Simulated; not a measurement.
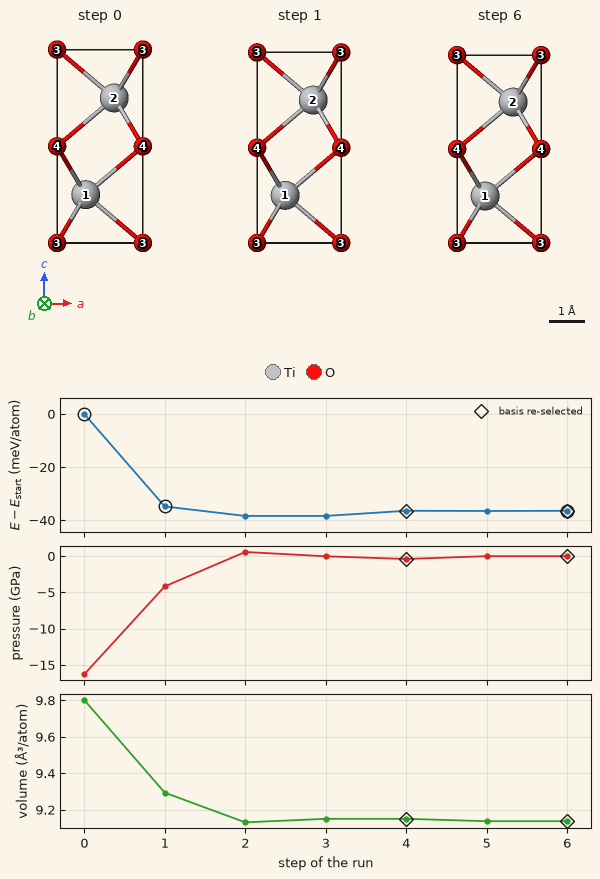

Frames of a relaxation of crystalline TiO (set up in P6_3/mmc), marked on the history of the run. A ball-and-stick model of the cell of the calculation, seen along the b axis.

Case: dispersion relaxed: D3(BJ).

All numbers below come from DFT PBEsol+D3(BJ), scalar-relativistic, plane waves, PAW.

The input:
```yaml
crystal:
  lattice:
    - [2.8516080131, 0.0, 0.0]
    - [-1.4258040066, 2.469564981, 0.0]
    - [0.0, 0.0, 5.567503]
  atoms:
    - { symbol: Ti, position: [0.3333333333, 0.6666666667, 0.25] }
    - { symbol: Ti, position: [0.6666666667, 0.3333333333, 0.75] }
    - { symbol: O, position: [0.0, 0.0, 0.0] }
    - { symbol: O, position: [0.0, 0.0, 0.5] }
basis:
  ecutwfc: 420
kpoints:
  mp_grid: { grid: [18, 18, 8] }
hamiltonian:
  xc: pbesol
  dispersion: d3bj
scf:
  occupations: { method: gaussian, width: 0.1 }
output:
  forces: true
  stress: true
  eigenvalues: true
relax:
  adjacent_minimum: "off"
  f_tol: 0.01
  max_steps: 60
  cell: { stress_tol: 0.05 }
```

Launched with:
```bash
dft run input.yaml --threads 1 --pin off --max-ram 2560MiB --backend cpu --events-out ev --progress --plain --runs-dir out
```

> What happens along the run?

Over 4 accepted moves (6 points after the start) the energy falls by 36.4 meV per atom. All forces vanish by symmetry, so only the cell relaxes. Pressure: −16.27 GPa at the start and 0.00 GPa at the end. At 2 points the geometry stayed and the basis and grid were re-selected for the new cell (energy shift of 1.9 meV per atom at most each time). The atoms keep their places relative to the cell (all moves are under 0.005 Å). The drawn cell changes as follows: a = b 2.852 → 2.794 Å (−2.0 %), c 5.568 → 5.408 Å (−2.9 %); the volume changes by −6.8 %. Some distances before and after: Ti1–Ti2 3.234 → 3.149 Å, Ti1–Ti1 2.852 → 2.794 Å, Ti1–O3 2.156 → 2.105 Å. The space group stays P6_3/mmc (No. 194). Energy changes below include the shifts from bases selected anew. From step 0 to 1: volume −5.2 %, energy −34.8 meV per atom. From step 1 to 6: volume −1.7 %, energy −1.6 meV per atom.

```csv
step,"E − E(0), meV/atom","pressure, GPa","volume, Å³/atom",note
0,0.00,-16.27,9.802,
1,-34.79,-4.16,9.294,
2,-38.36,0.58,9.131,
3,-38.36,-0.01,9.151,
4,-36.41,-0.39,9.151,"same geometry, new basis"
5,-36.48,0.01,9.138,
6,-36.43,0.00,9.138,"same geometry, new basis"
```

Run time: the PBEsol+D3(BJ) cell relaxation behind this (4 atoms in its input) took 89 s on one thread of Intel Xeon at 2.5 GHz (Skylake/Cascade Lake), with a peak memory of 0.5 GiB. The host was shared, and the program was a development build.
